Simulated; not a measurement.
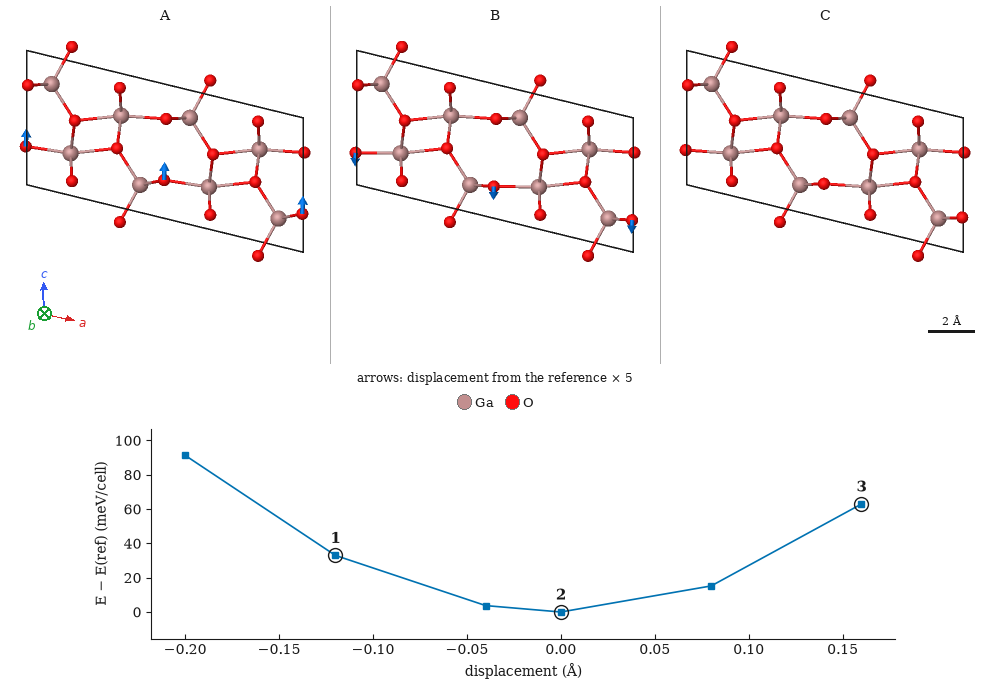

Energy scan for solid Ga2O3 (C2/m), in which an O atom (one in each cell of 10 atoms) is moved towards the nearest copy of atom 10 (O) at 2.838 Å, all else fixed. The frames are shuffled; the numbered points of the plot belong to them. Style: ball-and-stick. Shown: the conventional cell (2 times the calculation's cell), along the b axis. Blue arrows: displacements from the reference. Lengths and directions refer to the drawn axes.

The calculation used an electronic-structure code, DFT PBE, scalar-relativistic, plane waves, PAW. Set-up: plane-wave cutoff 420 eV; k-point mesh 10 × 10 × 6; occupations gaussian; smearing width 0.05 eV; no spin polarisation. Energies (free energies at the smearing named) are counted from the relaxed crystal.

Match the frames to the points.

Point 1 is frame B (the displacement −0.12 Å, 33.0 meV/cell); 2 is frame C (the displacement 0.00 Å, 0.0 meV/cell); 3 is frame A (the displacement 0.16 Å, 63.0 meV/cell). The lowest computed point lies at the displacement 0.00 Å (0.0 meV/cell). A fit over the points gives a curvature at zero of about 4.7 eV/Å². The distortion takes the space group from C2/m to Cm.

Timing: 6 of the runs behind this (PBE single point; inputs of 10 atoms) needed 21 to 49 s of wall time each (median 48 s), on 2 threads of Arm Neoverse V2 or Intel Xeon Platinum 8488C (Sapphire Rapids). The hosts were shared, so the times are rough. The program was a development build.
